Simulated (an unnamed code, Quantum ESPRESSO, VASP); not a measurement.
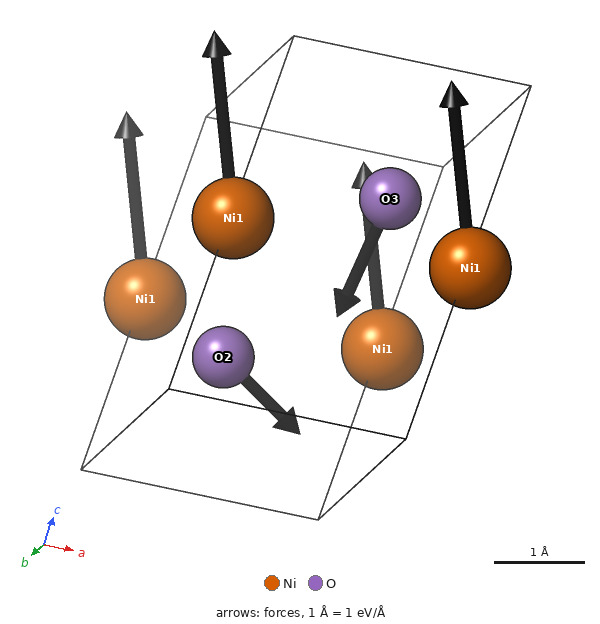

NiO2 (3 atoms) with its atoms moved off their places at random, by some hundredths of an ångström. The arrows are the forces from the unnamed code (unnamed-code PAW). The parent cell is a structure listed in the Materials Project. It needn't be the stable form of this composition.

```
Ni O
1.0
     2.79878    0.00000    0.00000
    -1.39939    2.42382    0.00000
     0.00000    0.00000    4.61827
Ni O
1 2
Direct
  0.02051 0.02533 0.49286
  0.32709 0.67812 0.29194
  0.68161 0.33238 0.71194
```

The same cell was run in three programs or potential sets. Alike in all runs: functional PBE; k mesh 11 × 11 × 6 on the run's cell of 3 atoms; occupations fermi-dirac, width 0.05 eV; collinear spin, ferromagnetic start; no spin-orbit coupling. The table gives the size of the force on each atom, with the net force on the cell removed.

| program | force on Ni1 (eV/Å) | force on O2 (eV/Å) | force on O3 (eV/Å) |
| --- | --- | --- | --- |
| unnamed code (unnamed-code PAW) | 1.687 | 0.893 | 1.154 |
| Quantum ESPRESSO (SSSP 1.3 efficiency) | 1.707 | 0.919 | 1.144 |
| VASP (PBE potentials, release 64 Ni, O) | ? | ? | ? |

Question: Estimate the row of VASP (PBE potentials, release 64 Ni, O).

Answer: 1.695 eV/Å on Ni1, 0.932 eV/Å on O2 and 1.100 eV/Å on O3. The medians of the other rows are 1.697, 0.906, 1.149 eV/Å.

Question: How well do the programs agree?

Answer: The force on Ni1, the largest, spans 1.687 to 1.707 eV/Å. Against the median force vectors, the rows deviate by 0.026 eV/Å rms as a rule and by 0.038 eV/Å at most. With one functional throughout, the spread comes from potentials, basis sets and numerical settings. Deviations count direction as well as size.

Run times:

- unnamed code: 46 s of wall time on 1 thread of an Intel Xeon at 2.3 GHz, started by `dft run input.yaml --threads 1 --pin off --max-ram 3584MiB --backend cpu --events-out ev --progress --plain --runs-dir out`.
- Quantum ESPRESSO: on 2 threads of an Arm Neoverse N1, started by `OMP_NUM_THREADS=2 pw.x -in pw.in > pw.out`.
- VASP: on 1 core of an Intel Xeon Platinum 8488C (Sapphire Rapids), started by `mpirun -np 1 vasp_std > vasp.out`.

Each time is that of a single run on a host shared with other jobs, which can slow it. A time includes anything else that the run computed. The unnamed code was a development build. Quantum ESPRESSO was version 7.5.
